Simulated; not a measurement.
System: ZnNi.

```
CELL_PARAMETERS angstrom
2.69271 0.00000 0.00000
0.00000 2.69271 0.00000
0.00000 0.00000 3.18875
ATOMIC_POSITIONS crystal
Zn 0.50000 0.50000 0.50000
Ni 0.00000 0.00000 0.00000
```

Space group P4/mmm; computed without spin polarisation.

The calculation used an electronic-structure code, DFT r2SCAN, scalar-relativistic, plane waves, PAW.

> What will maps of the valence pseudo-density and electron localisation function show?

Zn–Ni (2.48 Å): ρ is about 0.3 e/Å³ halfway; the ELF is about 0.25 at the midpoint; no shared electron pair shows on this line.

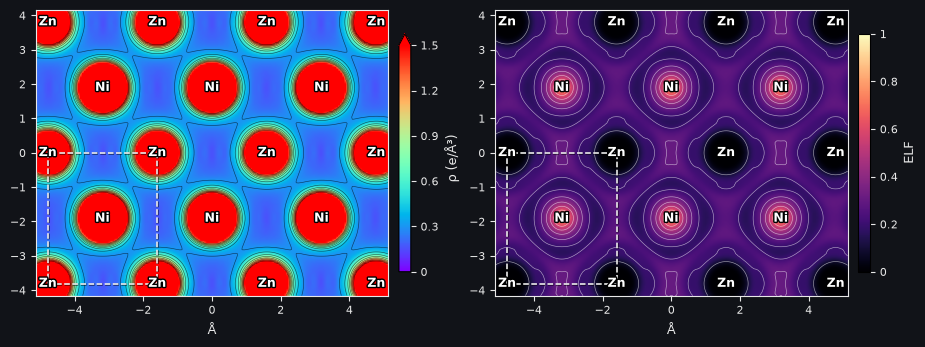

Computed valence pseudo-density and electron localisation function on the (110) plane of the conventional cell, in this order. 

Core electrons are frozen (PAW), and the valence fields are smoothed inside the atomic spheres.

Timing: a run of the r2SCAN cell relaxation behind this (2 atoms in its input) took 3.3 min of wall time on one thread of Arm Neoverse V2, with a peak memory of 0.55 GiB. The host was shared with other jobs. The program was a development build.
